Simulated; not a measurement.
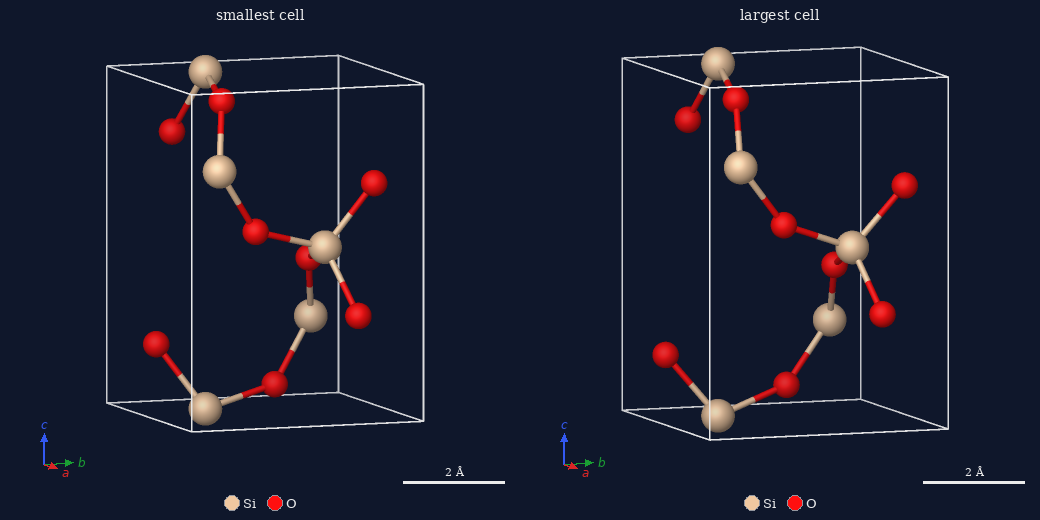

SiO₂, space group P4₁2₁2 (No. 92), relaxed (cell and atoms, zero pressure) with four choices of dispersion term on top of PBE; the smallest and the largest of the relaxed conventional cells are drawn to one scale (sticks follow a distance rule). The start was a measured structure from the Crystallography Open Database.

Alike in all runs: unnamed code; functional PBE; potentials built-in PAW; cutoff 420 eV; k mesh 6 × 6 × 4 on the run's cell of 12 atoms; occupations fermi-dirac, width 0.05 eV; no spin polarisation; no spin-orbit coupling.

```tsv
level	volume (Å³/atom)	a (Å)	c (Å)	gap (eV)
none	?	?	?	?
D3(BJ)	13.92	4.947	6.826	5.65
D3(BJ)-ATM	14.02	4.957	6.847	5.64
D4	13.77	4.933	6.793	5.66
```

What does none give?

Volume 15.28 Å³/atom; a 5.082 Å; c 7.097 Å; gap 5.51 eV. That is the largest volume of all.

Order the levels by the relaxed volume, smallest first.

D4 (13.77 Å³/atom), D3(BJ) (13.92 Å³/atom), D3(BJ)-ATM (14.02 Å³/atom), none (15.28 Å³/atom). Rows within a few tenths of a per cent can't be told apart.

The deposited cell has 14.40 Å³/atom. Which level comes closest?

D3(BJ)−ATM, off by −2.7 %; the range runs from −4.4 to +6.1 %. The runs are static, without thermal expansion or zero-point motion.

Gaps are the least found on the k-mesh, which can miss the band edges.

Caveat: the plane-wave basis is chosen anew once the cell has moved, so the energies of steps on either side of that aren't comparable; semilocal functionals give gaps below the measured ones.

Run times: 4 timed runs behind this (inputs of 12 atoms) needed 58 to 79 s of wall time each, on 4 threads of Arm Neoverse V1. Of these: PBE+D3(BJ) cell relaxation, 63 s; PBE cell relaxation, 78 s; PBE+D4 cell relaxation, 79 s. Launch command: `dft run input.yaml --threads 4 --pin off --max-ram 11264MiB --backend cpu --events-out ev --progress --plain --runs-dir out`. Each time covers all that its run computed. The hosts were shared, so the times are rough. The program was a development build.
